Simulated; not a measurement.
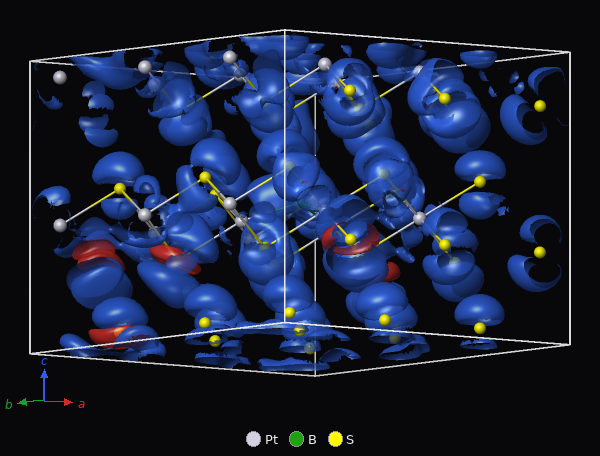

B on a sulfur site in PtS2 (54-site supercell, charge −1 at the neutral defect's positions). Change of density from the neutral defect, for each electron added, positive where density is gained: blue surfaces at +0.0015 and red ones at −0.0015 1/Å³, in the supercell (defect at the centre) seen at an oblique angle (the regions close to the nuclei are left out). Cores are masked to 0.9 Å (Pt), 0.7 Å (B) and 0.7 Å (S).

Host space group P-3m1; k mesh 3×3×1, Gaussian smearing of 0.05 eV; spin-polarised; the charge is compensated by a uniform background, with no correction for the cell's size. The B atom has relaxed 0.5 Å away from where it was put; distances are from its end position. The defect started at one place with small seeded moments; other sites and spin states weren't tried.

All numbers below come from an electronic-structure code, DFT PBE, scalar-relativistic, plane waves, PAW.

The plotted fields are those of the smooth pseudo-waves, so they aren't physical inside the PAW spheres.

Question: Does the defect hold the charge?

Answer: The map is the change of the whole density, so it holds the host's screening as well as the carrier: under 10 % of it stands above the even share that like atoms far from the site hold, and under 10 % lies on the four atoms within 2.1 Å of the site, out of 54.
- Shares are sums over atomic cells sized by the Bader volumes.
- Neither charge state keeps a moment in this calculation; in the one with an odd electron count both spins share partly filled bands, which isn't shown to be the ground state.
- The neutral cell has no gap at its Fermi level: its highest electrons sit in a partly filled band, so moments needn't be whole; PBE's narrow gaps, its spreading of carriers and the small cell can add to this.

Run times: 3.2 min (charged defect), 9.6 s (perfect supercell) and 4.3 min (neutral defect), on 8 threads of Arm Neoverse V2 (shared host).
